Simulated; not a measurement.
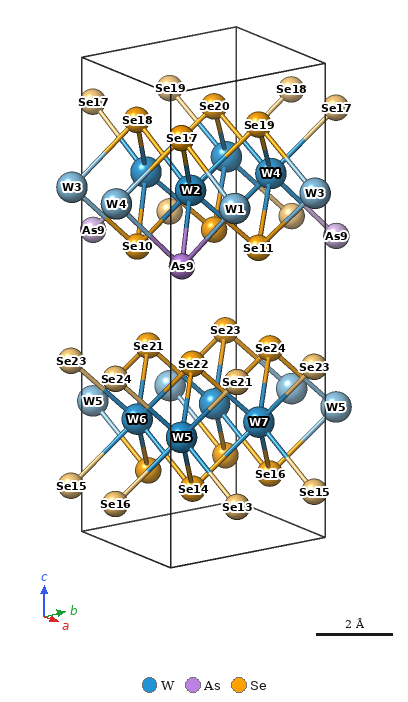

Fig. 1: The input geometry of run A (ball-and-stick view of the cell of the calculation, seen slightly off an axis; neighbours outside the cell are drawn fainter; atoms are numbered from 1 in the order of the input). An atom can appear more than once, as a periodic image.

## Two runs on W$_{8}$AsSe$_{15}$

System: W$_{8}$AsSe$_{15}$ (defect cell, 24 atoms in the cell, total charge +1).
Method of run A: DFT PBE+D3(BJ), scalar-relativistic, plane waves, PAW, no spin polarisation.

The structure derives from a Materials Project entry. Text and figures count atoms from 1; the logs count them from 0 in places.

## The input, run A
```yaml
crystal:
  lattice:
    - [6.5580811082, -1.0e-10, 0.0]
    - [-3.2790405542, -5.6794648398, 0.0]
    - [0.0, 0.0, -12.7928245273]
  atoms:
    - { symbol: W, position: [0.1600284548, 0.3232694714, 0.7494889165] }
    - { symbol: W, position: [0.6597796201, 0.324736124, 0.7491640457] }
    - { symbol: W, position: [0.1684816899, 0.8391341746, 0.7491528012] }
    - { symbol: W, position: [0.6653259583, 0.8416084745, 0.7520446579] }
    - { symbol: W, position: [0.8328197441, 0.1671270474, 0.2515964344] }
    - { symbol: W, position: [0.3328959447, 0.1673647913, 0.251723881] }
    - { symbol: W, position: [0.8329127319, 0.6676927314, 0.2516848218] }
    - { symbol: W, position: [0.3332359331, 0.6676589409, 0.2516897356] }
    - { symbol: As, position: [0.8334281598, 0.168627533, 0.6123609933] }
    - { symbol: Se, position: [0.3328929863, 0.16748736, 0.6157937603] }
    - { symbol: Se, position: [0.8314242305, 0.6653692536, 0.6193658398] }
    - { symbol: Se, position: [0.3319962205, 0.6653480653, 0.6193881676] }
    - { symbol: Se, position: [0.1663675094, 0.3342270508, 0.1199320488] }
    - { symbol: Se, position: [0.6663122966, 0.3342044165, 0.1199543706] }
    - { symbol: Se, position: [0.1662435433, 0.8339911861, 0.1198160248] }
    - { symbol: Se, position: [0.6662288751, 0.8339792589, 0.1196682769] }
    - { symbol: Se, position: [0.832361014, 0.1667171921, 0.8828184139] }
    - { symbol: Se, position: [0.3314140357, 0.1649453906, 0.8829365416] }
    - { symbol: Se, position: [0.8322221384, 0.6656394675, 0.8793605218] }
    - { symbol: Se, position: [0.3312623584, 0.6655195941, 0.8792600599] }
    - { symbol: Se, position: [0.1657165232, 0.3338836957, 0.3833576847] }
    - { symbol: Se, position: [0.6666246272, 0.3338417102, 0.3833382676] }
    - { symbol: Se, position: [0.1661596971, 0.8337988725, 0.3833002469] }
    - { symbol: Se, position: [0.6666093324, 0.8347842559, 0.3835987482] }
  host:
    lattice:
      - [3.2790405541, 0.0, 0.0]
      - [-1.639520277, 2.8397324199, 0.0]
      - [0.0, 0.0, 12.7928245273]
    atoms:
      - { symbol: W, position: [0.6666666667, 0.3333333333, 0.2500158825] }
      - { symbol: W, position: [0.3333333333, 0.6666666667, 0.7499841175] }
      - { symbol: Se, position: [0.3333333333, 0.6666666667, 0.3816757888] }
      - { symbol: Se, position: [0.6666666667, 0.3333333333, 0.8816435852] }
      - { symbol: Se, position: [0.3333333333, 0.6666666667, 0.1183564148] }
      - { symbol: Se, position: [0.6666666667, 0.3333333333, 0.6183242112] }
total_charge: 1
basis:
  ecutwfc: 420
  xc_grid: 2
kpoints:
  mp_grid: { grid: [3, 3, 2], shift: [0.0, 0.0, 0.5] }
hamiltonian:
  xc: pbe
  dispersion: d3bj
scf:
  occupations: { method: gaussian, width: 0.01 }
output:
  forces: true
  stress: false
  eigenvalues: true
  charged_corrections:
    defect_position: [0.83333333, 0.16666667, 0.61832421]
    epsilon: [[15.759, 0.0, 0.0], [0.0, 15.759, 0.0], [0.0, 0.0, 8.2223]]
  write_density: true
  write_potential: true
  elf: true
  volumetric_format: npy
relax:
  adjacent_minimum: "off"
  f_tol: 0.025
  max_steps: 45
```

Launched with:
```bash
dft run input.yaml --threads 4 --pin off --max-ram 10240MiB --backend cpu --events-out ev --progress --plain --runs-dir out
```

Hardware: 4 threads of Intel Xeon (Granite Rapids), 32 GiB of memory available, shared host.

## Output, shortened to warnings, some set-up lines, iterations and results (run A)
```
Basis set: ecut = 420 eV, 9211 PW (Γ), exchange–correlation on 90×90×180 points (8 copies of the dense FFT grid, shifted against one another)
Symmetry: 1 space group operations
k-points: 9 of 18 (time reversal used)
Initial density: superposition of atomic densities (neutral atoms scaled as one to the charged cell's electrons: chi_scale 0, normalization atom), corrected by the library's trained network
[...]
SCF iter   1: F=—  HF=-170006.653408 eV  |F-HF|=—  |Δ(HF+E_count)|=         —  Δρ=9.24e-3  dr2=3.83e-1  ethr=1.77e-3  ⟨swp⟩=6.0  Hψ=6744  notcnv=0  defer=124
SCF iter   2: F=—  HF=-170006.569884 eV  |F-HF|=—  |Δ(HF+E_count)|=   8.35e-2  Δρ=3.27e-3  dr2=9.85e-2  ethr=1.05e-4  ⟨swp⟩=2.7  Hψ=3835  notcnv=0  defer=284
SCF iter   3: F=—  HF=-170006.537219 eV  |F-HF|=—  |Δ(HF+E_count)|=   3.27e-2  Δρ=1.10e-3  dr2=1.96e-2  ethr=2.69e-5  ⟨swp⟩=2.3  Hψ=3323  notcnv=0  defer=284
SCF iter   4: F=—  HF=-170006.534693 eV  |F-HF|=—  |Δ(HF+E_count)|=   2.53e-3  Δρ=6.30e-4  dr2=5.53e-3  ethr=5.36e-6  ⟨swp⟩=3.0  Hψ=3072  notcnv=0  defer=284
SCF iter   5: F=—  HF=-170006.534021 eV  |F-HF|=—  |Δ(HF+E_count)|=   6.72e-4  Δρ=4.57e-4  dr2=2.74e-3  ethr=1.51e-6  ⟨swp⟩=2.0  Hψ=2068  notcnv=0  defer=284
[... 126 lines ...]
SCF iter  10: F=—  HF=-170006.558137 eV  |F-HF|=—  |Δ(HF+E_count)|=   2.97e-7  Δρ=5.96e-6  dr2=5.53e-7  ethr=5.04e-10  ⟨swp⟩=2.0  Hψ=2210  notcnv=0  defer=275
SCF iter  11: F=—  HF=-170006.558137 eV  |F-HF|=—  |Δ(HF+E_count)|=   6.10e-8  Δρ=3.34e-6  dr2=1.73e-7  ethr=1.51e-10  ⟨swp⟩=2.0  Hψ=2210  notcnv=0  defer=275
SCF iter  12: F=-170006.558137 eV  HF=-170006.558137 eV  |F-HF|=4.53e-8  |Δ(HF+E_count)|=   1.63e-8  Δρ=1.91e-6  dr2=5.12e-8  ethr=2.73e-11  ⟨swp⟩=13.0  Hψ=13488  notcnv=0
SCF 10 converged in 12 iterations: F = -170006.558137 eV  dr2 = 5.12e-8
relax step  10: F+E_penalty+E_count = -170006.55813666 eV  Δ(F+E_penalty+E_count) = -7.797e-5 eV  max|allowed force component| = 5.214e-3 eV/Å  Δτ_max = 0.0042 Å  (12 SCF …
SCF converged after 12 iterations
Free energy (F): -170006.558137 eV
Harris-Foulkes:  -170006.558137 eV  (|F-HF|=4.53e-8)
Internal energy: -170006.556788 eV  (E = F + TS)
E sigma→0 (E₀):  -170006.557462 eV
Entropy (-TS):   -0.001349 eV (-0.056 meV/atom)
Fermi energy:    12.827540 eV
--- Per-component energies (eV) ---
  E_band       = -6497.705911
  E_kinetic    = 5481.297482
  E_local      = -43635.251127  (includes V_loc(G=0)·N_el)
  E_nonlocal   = -9592.684855
  E_hartree    = 21101.540433
  E_xc         = -3775.552914
  E_vxc        = -3460.253745  (∫ρ·V_xc dr)
  E_paw        = -99009.554949  (= ΣΔE_a)
  E_vpaw       = 2506.114268  (= ΣTr[D̂ρ^β])
  E_aug_tail   = -0.009468  (compensation charges beyond the density's cutoff)
  E_ewald      = -40564.918242
  E_disp       = -11.423147  (pairwise vdW)
  E_smearing   = -0.001349  (= −TS)
  E_closure    = 0.000000  (closes the sum)
  E_deformation_potential = 19.323635  (in the stress; not in F)
  Σ components = -170006.558137   (vs F -170006.558137, Δ=0.00e0)
--- Forces (eV/Å), atoms counted from 1 ---
  atom   1  W      0.00240522     0.00308776    -0.00348177
  atom   2  W     -0.00293050    -0.00007393    -0.00173071
  atom   3  W     -0.00259107    -0.00192760    -0.00044505
  atom   4  W      0.00246686    -0.00099513    -0.00272837
  atom   5  W      0.00055858    -0.00074087    -0.00002411
  atom   6  W     -0.00035806    -0.00078584     0.00063161
  atom   7  W     -0.00041611     0.00030766    -0.00005117
  atom   8  W      0.00020164     0.00060886     0.00012961
  atom   9  As     0.00065260     0.00113595     0.00521866
  atom  10  Se    -0.00073399     0.00023167     0.00130622
  atom  11  Se    -0.00091285    -0.00015306     0.00174201
  atom  12  Se     0.00080524     0.00069927     0.00097851
  atom  13  Se     0.00007374    -0.00005810    -0.00041829
  atom  14  Se     0.00004362     0.00003253    -0.00010027
  atom  15  Se    -0.00005225     0.00011901    -0.00009048
  atom  16  Se    -0.00007772    -0.00001594     0.00014283
  atom  17  Se     0.00029158     0.00055095     0.00036365
  atom  18  Se     0.00004855    -0.00071098    -0.00077394
  atom  19  Se     0.00030862    -0.00027769    -0.00001789
  atom  20  Se     0.00024524    -0.00031106    -0.00025519
  atom  21  Se     0.00000993    -0.00043514    -0.00025550
  atom  22  Se    -0.00015162    -0.00060718     0.00032805
  atom  23  Se     0.00001355     0.00003280    -0.00026649
  atom  24  Se     0.00006193     0.00030372    -0.00009600
  max |Σ_I F_I| component: 1.06e-4 eV/Å
--- Charged-cell corrections in eV (Makov–Payne, q = +1.000 e, ε = [15.759, 15.759, 8.222]) ---
  F (periodic)     = -170006.558137  (uncorrected; the corrections below are reported, never added to it)
[...]
```

Run B used a changed input.

## The two runs side by side

| quantity | run A | run B |
| --- | --- | --- |
| outcome | converged | converged |
| free energy per atom (eV) | −7083.6066 | −7082.5176 |
| gap on the mesh (eV) | 0.00 | 0.69 |
| largest force (eV/Å) | 0.005 | 0.003 |
| SCF iterations | 116 | 30 |
| irreducible k-points | 9 | 9 |
| wall time (shared host) | 3.8 min | 77 s |

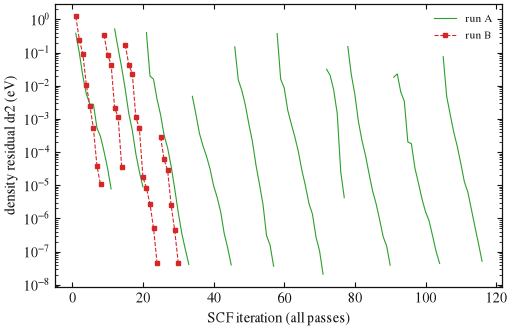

Fig. 2: Convergence of the two runs: density residual dr2 against the SCF iteration. A break in a curve parts two SCF passes. Run A takes 116 iterations in all, and run B takes 30.

What was changed in the input?

The change (lines with − go, lines with + come):
```diff
-total_charge: 1
+total_charge: -1
```

The total energies belong to different systems, so their difference says nothing on which is more stable or more accurate. A gap of 0.69 eV opens on the mesh, where run A has none. A charged cell is computed with a uniform neutralising background, so its energy and pressure depend on the cell and aren't those of a real crystal. The SCF takes 30 iterations over all geometry steps against 116. On the same kind of shared host run B took about 0.33 times as long.

## Output, shortened to warnings, some set-up lines, iterations and results (run B)
```
Basis set: ecut = 420 eV, 9211 PW (Γ), exchange–correlation on 90×90×180 points (8 copies of the dense FFT grid, shifted against one another)
Symmetry: 1 space group operations
k-points: 9 of 18 (time reversal used)
Initial density: superposition of atomic densities (neutral atoms scaled as one to the charged cell's electrons: chi_scale 0, normalization atom), corrected by the library's trained network
[...]
SCF iter   1: F=—  HF=-169980.612841 eV  |F-HF|=—  |Δ(HF+E_count)|=         —  Δρ=1.01e-2  dr2=1.23e0  ethr=1.77e-3  ⟨swp⟩=6.0  Hψ=7235  notcnv=0
SCF iter   2: F=—  HF=-169980.425452 eV  |F-HF|=—  |Δ(HF+E_count)|=   1.87e-1  Δρ=5.50e-3  dr2=2.48e-1  ethr=3.35e-4  ⟨swp⟩=2.0  Hψ=2351  notcnv=0  defer=289
SCF iter   3: F=—  HF=-169980.362194 eV  |F-HF|=—  |Δ(HF+E_count)|=   6.33e-2  Δρ=2.43e-3  dr2=9.04e-2  ethr=6.73e-5  ⟨swp⟩=2.0  Hψ=2392  notcnv=0  defer=289
SCF iter   4: F=—  HF=-169980.345069 eV  |F-HF|=—  |Δ(HF+E_count)|=   1.71e-2  Δρ=9.32e-4  dr2=1.03e-2  ethr=2.46e-5  ⟨swp⟩=3.0  Hψ=2267  notcnv=0  defer=289
SCF iter   5: F=—  HF=-169980.343776 eV  |F-HF|=—  |Δ(HF+E_count)|=   1.29e-3  Δρ=5.35e-4  dr2=2.48e-3  ethr=2.81e-6  ⟨swp⟩=2.0  Hψ=2367  notcnv=0  defer=289
[... 28 lines ...]
SCF iter   4: F=—  HF=-169980.421360 eV  |F-HF|=—  |Δ(HF+E_count)|=   2.33e-6  Δρ=1.61e-5  dr2=2.46e-6  ethr=7.62e-9  ⟨swp⟩=2.0  Hψ=2166  notcnv=0  defer=289
SCF iter   5: F=—  HF=-169980.421360 eV  |F-HF|=—  |Δ(HF+E_count)|=   1.69e-7  Δρ=6.88e-6  dr2=4.33e-7  ethr=6.70e-10  ⟨swp⟩=2.0  Hψ=2501  notcnv=0  defer=289
SCF iter   6: F=-169980.421360 eV  HF=-169980.421360 eV  |F-HF|=2.96e-8  |Δ(HF+E_count)|=   4.45e-8  Δρ=2.11e-6  dr2=4.62e-8  ethr=2.72e-11  ⟨swp⟩=12.8  Hψ=13972  notcnv=0
SCF 4 converged in 6 iterations: F = -169980.421360 eV  dr2 = 4.62e-8
relax step   4: F+E_penalty+E_count = -169980.42136006 eV  Δ(F+E_penalty+E_count) = -2.563e-4 eV  max|allowed force component| = 2.348e-3 eV/Å  Δτ_max = 0.0050 Å  (6 SCF …
SCF converged after 6 iterations
Free energy (F): -169980.421360 eV
Harris-Foulkes:  -169980.421360 eV  (|F-HF|=2.96e-8)
Internal energy: -169980.421360 eV  (E = F + TS)
E sigma→0 (E₀):  -169980.421360 eV
Fermi energy:    13.902859 eV
--- Per-component energies (eV) ---
  E_band       = -6457.403405
  E_kinetic    = 5522.570794
  E_local      = -43688.750650  (includes V_loc(G=0)·N_el)
  E_nonlocal   = -9593.554939
  E_hartree    = 21141.116164
  E_xc         = -3799.983853
  E_vxc        = -3492.049244  (∫ρ·V_xc dr)
  E_paw        = -99007.432047  (= ΣΔE_a)
  E_vpaw       = 2512.151999  (= ΣTr[D̂ρ^β])
  E_aug_tail   = -0.009471  (compensation charges beyond the density's cutoff)
  E_ewald      = -40542.954439
  E_disp       = -11.422918  (pairwise vdW)
  E_smearing   = -0.000000  (= −TS)
  E_closure    = -0.000000  (closes the sum)
  E_deformation_potential = -19.323635  (in the stress; not in F)
  Σ components = -169980.421360   (vs F -169980.421360, Δ=0.00e0)
--- Forces (eV/Å), atoms counted from 1 ---
  atom   1  W      0.00067199    -0.00056152     0.00170799
  atom   2  W     -0.00037774    -0.00019003     0.00121949
  atom   3  W      0.00014819    -0.00009809     0.00087518
  atom   4  W      0.00013729     0.00040489     0.00234782
  atom   5  W     -0.00031459     0.00027354     0.00127684
  atom   6  W     -0.00013517    -0.00005923     0.00018442
  atom   7  W     -0.00053295    -0.00001425     0.00031441
  atom   8  W     -0.00003821    -0.00008887     0.00042129
  atom   9  As    -0.00020142    -0.00012221     0.00113892
  atom  10  Se    -0.00011076     0.00188213    -0.00161707
  atom  11  Se     0.00153295    -0.00102750    -0.00141690
  atom  12  Se    -0.00097570    -0.00064542    -0.00223563
  atom  13  Se     0.00025491    -0.00000068     0.00079390
  atom  14  Se     0.00005852    -0.00004163     0.00068821
  atom  15  Se    -0.00003516    -0.00016849     0.00063500
  atom  16  Se     0.00029081     0.00006122     0.00058032
  atom  17  Se    -0.00007815     0.00003116    -0.00171154
  atom  18  Se     0.00016368    -0.00027360     0.00018896
  atom  19  Se    -0.00038488     0.00034772     0.00056210
  atom  20  Se    -0.00024806     0.00008877    -0.00040987
  atom  21  Se    -0.00025675     0.00029156    -0.00158262
  atom  22  Se     0.00013358     0.00001007    -0.00106834
  atom  23  Se    -0.00018959     0.00009169    -0.00140607
  atom  24  Se     0.00044781    -0.00017606    -0.00148253
  max |Σ_I F_I| component: 3.94e-5 eV/Å
--- Charged-cell corrections in eV (Makov–Payne, q = -1.000 e, ε = [15.759, 15.759, 8.222]) ---
  F (periodic)     = -169980.421360  (uncorrected; the corrections below are reported, never added to it)
[...]
```

For both runs: The cell is charged and computed with a neutralising background, so its energy and pressure depend on the cell and aren't those of a real crystal. Spin–orbit coupling is left out, which matters for W.
